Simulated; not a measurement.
## ZrO₂: 6 runs along one coordinate

System: ZrO₂ (Pnnm, 6 atoms in the cell).
Method: DFT r2SCAN, scalar-relativistic, plane waves, PAW, no spin polarisation.

The 6 runs differ only in the geometry, by a shift of atoms along one path in a fixed cell. The shift s is measured from run 4: O5 moves along the Cartesian direction (−0.71, 0.71, 0.00), and O3, O4 and O6 with it in fixed proportion. The structure derives from a Materials Project entry.

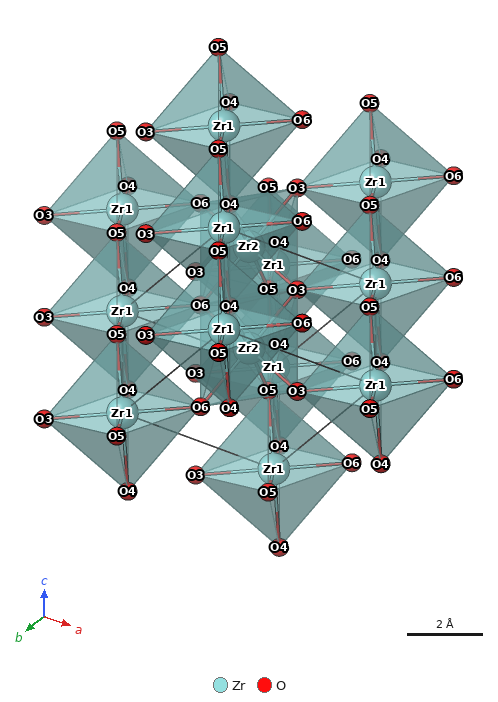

Figure 1. The structure of run 4 (polyhedral view of the cell of the calculation, repeated 1 × 1 × 2, seen at an oblique angle; polyhedra are completed across the faces of the cell; atoms are numbered from 1 in the order of the input). An atom can appear more than once, as a periodic image.

## Input of run 4
```yaml
crystal:
  lattice:
    - [4.8676510001, 0.0, 0.0]
    - [0.0, 4.8676510001, 0.0]
    - [0.0, 0.0, 3.2570304809]
  atoms:
    - { symbol: Zr, position: [0.0, 0.0, 0.0] }
    - { symbol: Zr, position: [0.5, 0.5, 0.5] }
    - { symbol: O, position: [0.6779012898, 0.2894137404, 0.0] }
    - { symbol: O, position: [0.1779012898, 0.2105862596, 0.5] }
    - { symbol: O, position: [0.8220987102, 0.7894137404, 0.5] }
    - { symbol: O, position: [0.3220987102, 0.7105862596, 0.0] }
basis:
  ecutwfc: 500
kpoints:
  mp_grid: { grid: [6, 6, 8] }
hamiltonian:
  xc: r2scan
scf:
  occupations: { method: gaussian, width: 0.05 }
output:
  forces: true
  stress: true
  eigenvalues: true
```

Command:
```bash
dft run input.yaml --threads 2 --pin off --max-ram 5120MiB --backend cpu --events-out ev --progress --plain --runs-dir out
```

Lattice vectors (Å) and fractional positions of run 4:
```
   4.867651    0.000000    0.000000
   0.000000    4.867651    0.000000
   0.000000    0.000000    3.257030
Zr  0.000000  0.000000  0.000000
Zr  0.500000  0.500000  0.500000
O   0.677901  0.289414  0.000000
O   0.177901  0.210586  0.500000
O   0.822099  0.789414  0.500000
O   0.322099  0.710586  0.000000
```

Run 3 differs from it as follows:
```diff
-    - { symbol: O, position: [0.6779012898, 0.2894137404, 0.0] }
-    - { symbol: O, position: [0.1779012898, 0.2105862596, 0.5] }
-    - { symbol: O, position: [0.8220987102, 0.7894137404, 0.5] }
-    - { symbol: O, position: [0.3220987102, 0.7105862596, 0.0] }
+    - { symbol: O, position: [0.6670062999, 0.2785187505, 0.0] }
+    - { symbol: O, position: [0.1670062999, 0.2214812495, 0.5] }
+    - { symbol: O, position: [0.8329937001, 0.7785187505, 0.5] }
+    - { symbol: O, position: [0.3329937001, 0.7214812495, 0.0] }
```

## Results, with one run withheld

| run | shift s of O5 (Å) | free energy per atom, from the lowest run given (meV) | pressure (GPa) | gap on the mesh (eV) | force along the path (eV/Å) |
| --- | --- | --- | --- | --- | --- |
| 1 | −0.1500 | 26.43 | −4.04 | 4.06 | 1.573 |
| 2 | −0.1125 | 17.83 | −3.02 | 4.06 | 1.193 |
| 3 | −0.0750 | ? | ? | ? | ? |
| 4 | 0.0000 | 3.37 | −0.77 | 4.06 | 0.430 |
| 5 | 0.0375 | 1.22 | −0.33 | 4.07 | 0.266 |
| 6 | 0.0750 | 0.00 | −0.07 | 4.10 | 0.127 |

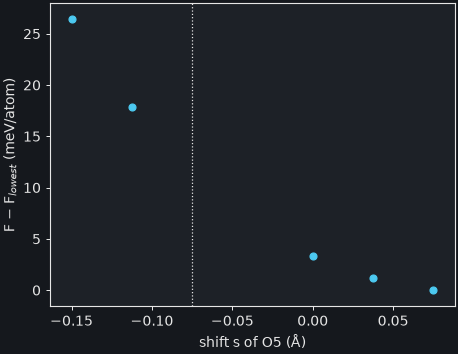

Figure 2. Free energy per atom of the runs given; the dotted line marks run 3.

What should run 3 give?

A cubic polynomial in the coordinate, fitted to the 5 runs given, misses them by at most 0.03 meV per atom. With x = s + 0.0300, it reads F = 5.8495 − 97.469 x + 499.47 x² − 976.59 x³ (meV per atom). At run 3 it gives 11.34 meV per atom, and the run itself gives 11.37. The slope of the fit gives a force −dF/ds of 0.890 eV/Å along the path (summed over the atoms that move), and the printed forces give 0.882 eV/Å. The fit has no minimum inside this range. The gap on the mesh lies between 4.05 eV (run 3) and 4.10 eV (run 6); run 3 has 4.05 eV. These are gaps of this functional on this mesh, which can miss the band edges; they aren't the measured gap.

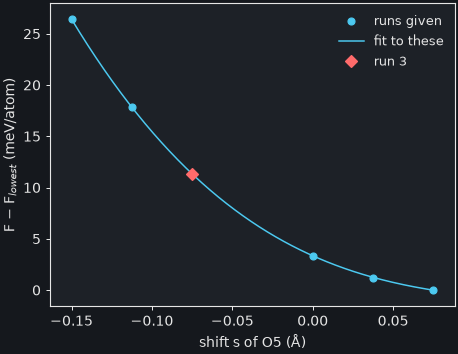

Figure 3. The fit and the withheld run.

## Output, shortened to warnings, some set-up lines, iterations and results (run 3)
```
Basis set: ecut = 500 eV, 1947 PW (Γ), exchange–correlation on 144×144×96 points (64 copies of the dense FFT grid, shifted against one another)
Symmetry: 8 space group operations
k-points: 80 of 288
Initial density: superposition of atomic densities (neutral atoms: chi_scale 0, normalization atom), corrected by the library's trained network
[...]
SCF iter   1: F=—  HF=-10675.961411 eV  |F-HF|=—  |Δ(HF+E_count)|=         —  Δρ=1.48e-2  dr2=2.18e-1  dr2_τ=3.54e-1  ethr=1.77e-3  ⟨swp⟩=5.7  Hψ=9552  notcnv=0
SCF iter   2: F=—  HF=-10676.016257 eV  |F-HF|=—  |Δ(HF+E_count)|=   5.48e-2  Δρ=6.71e-3  dr2=1.63e-2  dr2_τ=8.81e-3  ethr=4.54e-4  ⟨swp⟩=2.0  Hψ=4528  notcnv=0  defer=125
SCF iter   3: F=—  HF=-10676.014473 eV  |F-HF|=—  |Δ(HF+E_count)|=   1.78e-3  Δρ=2.83e-3  dr2=4.07e-3  dr2_τ=4.49e-4  ethr=3.39e-5  ⟨swp⟩=2.5  Hψ=4325  notcnv=0  defer=45
SCF iter   4: F=—  HF=-10676.013975 eV  |F-HF|=—  |Δ(HF+E_count)|=   4.97e-4  Δρ=4.29e-4  dr2=9.01e-5  dr2_τ=1.50e-5  ethr=8.48e-6  ⟨swp⟩=2.0  Hψ=3723  notcnv=0  defer=45
SCF iter   5: F=—  HF=-10676.014014 eV  |F-HF|=—  |Δ(HF+E_count)|=   3.89e-5  Δρ=1.10e-4  dr2=9.38e-6  dr2_τ=6.17e-7  ethr=1.88e-7  ⟨swp⟩=2.1  Hψ=3906  notcnv=0  defer=45
SCF iter   6: F=—  HF=-10676.014014 eV  |F-HF|=—  |Δ(HF+E_count)|=   2.50e-7  Δρ=3.21e-5  dr2=8.43e-7  dr2_τ=4.53e-8  ethr=1.96e-8  ⟨swp⟩=2.0  Hψ=3593  notcnv=0  defer=45
SCF iter   7: F=-10676.014014 eV  HF=-10676.014014 eV  |F-HF|=1.14e-8  |Δ(HF+E_count)|=   8.90e-8  Δρ=5.60e-6  dr2=2.57e-8  dr2_τ=8.45e-10  ethr=2.08e-10  ⟨swp⟩=8.0  Hψ=9835  …
SCF 1 converged in 7 iterations: F = -10676.014014 eV  dr2 = 2.57e-8
SCF converged after 7 iterations
Free energy (F): -10676.014014 eV
Harris-Foulkes:  -10676.014014 eV  (|F-HF|=1.14e-8)
Internal energy: -10676.014014 eV  (E = F + TS)
E sigma→0 (E₀):  -10676.014014 eV
Fermi energy:    10.612599 eV
--- Per-component energies (eV) ---
  E_band       = -292.220326
  E_kinetic    = 1373.302213
  E_local      = -2748.502338  (includes V_loc(G=0)·N_el)
  E_nonlocal   = 338.361401
  E_hartree    = 923.787258
  E_xc         = -608.972822
  E_vxc        = -850.374924  (∫ρ·V_xc dr)
  E_paw        = -6578.634324  (= ΣΔE_a)
  E_vpaw       = -304.934855  (= ΣTr[D̂ρ^β])
  E_aug_tail   = 0.004128  (compensation charges beyond the density's cutoff)
  E_vtau       = 52.344446  (kinetic-family band-sum trace: ∫τ·v_τ [+ j·A + Jᵃ·Aᵃ] dr)
  E_ewald      = -3374.902283
  E_core_change = -0.457247  (= ΣΔE_core)
  E_smearing   = -0.000000  (= −TS)
  E_closure    = 0.000000  (closes the sum)
  Σ components = -10676.014014   (vs F -10676.014014, Δ=0.00e0)
--- Forces (eV/Å), atoms counted from 1 ---
  atom   1  Zr     0.00000000     0.00000000     0.00000000
  atom   2  Zr     0.00000000    -0.00000000     0.00000000
  atom   3  O      0.07829919     0.23370863     0.00000000
  atom   4  O      0.07829919    -0.23370863     0.00000000
  atom   5  O     -0.07829919     0.23370863     0.00000000
  atom   6  O     -0.07829919    -0.23370863     0.00000000
  max |Σ_I F_I| component: 1.39e-17 eV/Å
--- Stress (GPa, compression-positive) ---
       -1.379687       0.000000       0.000000
        0.000000      -3.126890       0.000000
        0.000000       0.000000      -1.854888
  P = ⅓ Tr σ = -2.1205 GPa (-21.205 kbar)
```

Cost: 5 timed runs behind this (r2SCAN single point; inputs of 6 atoms) took 8.3 to 8.5 s of wall time each (median 8.4 s), on 2 threads of AMD EPYC 7R32 (Zen 2). The hosts were shared, and the program was a development build.
